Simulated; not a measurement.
The coordinates of a crystal:

```cif
data_structure
_symmetry_space_group_name_H-M 'P 1'
_symmetry_Int_Tables_number 1
_cell_length_a 3.9293
_cell_length_b 3.9293
_cell_length_c 3.9293
_cell_angle_alpha 90.000
_cell_angle_beta 90.000
_cell_angle_gamma 90.000
_cell_volume 60.67
loop_
_atom_site_label
_atom_site_type_symbol
_atom_site_fract_x
_atom_site_fract_y
_atom_site_fract_z
_atom_site_occupancy
In1 In 0.00000 0.00000 0.00000 1
Sb1 Sb 0.50000 0.50000 0.50000 1
```

What does this file describe?

Answer. The stoichiometry is InSb. The lattice is primitive cubic and the space group Pm-3m (No. 221). The structure is of the kind named caesium chloride (CsCl, B2) type. It has 2 atoms to the cell (1 In, 1 Sb). Each In atom has eight Sb in a cubic arrangement at 3.40 Å around it. Sb is linked to eight In in a cubic arrangement at 3.40 Å. The bonds build a three-dimensional framework.

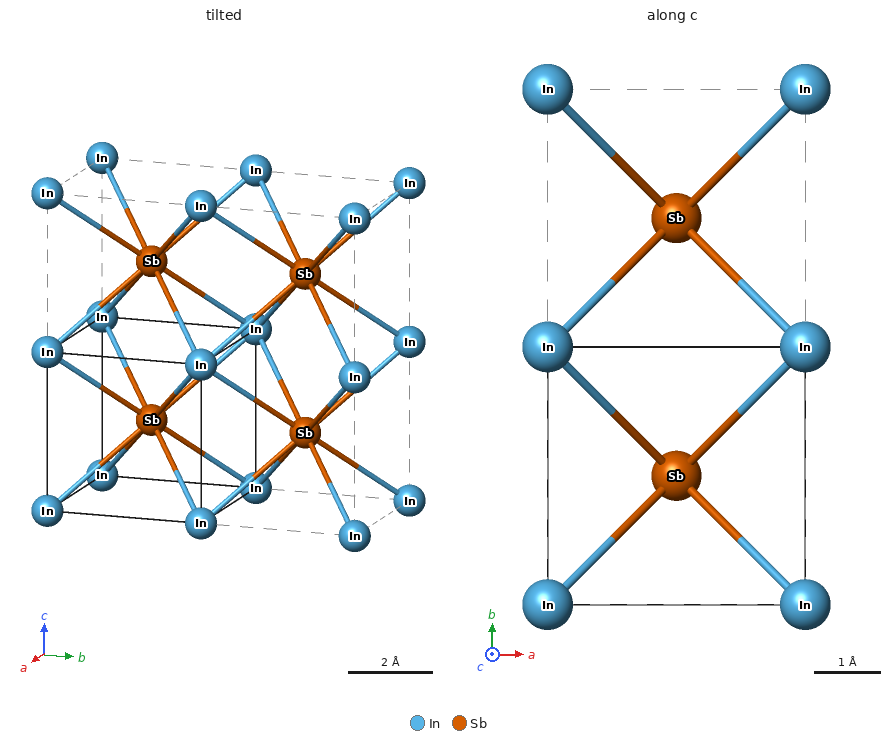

The image is a ball-and-stick drawing of a crystal, viewed slightly off an axis and along the c axis. A 1×2×2 array of cells is drawn; the conventional unit cell has the solid edges.

Its origin is a structure listed in the Materials Project. The cell was then strained or its atoms displaced on purpose. A calculation with the program used it as input.

Timing: the PBE single point behind this (2 atoms in its input) took 7.5 s (wall time) on one thread (processor not recorded). Launch command: `dft run input.yaml --threads 1 --pin off --max-ram 1331MiB --backend cpu --events-out ev --progress --plain --runs-dir out`. The program was a development build.
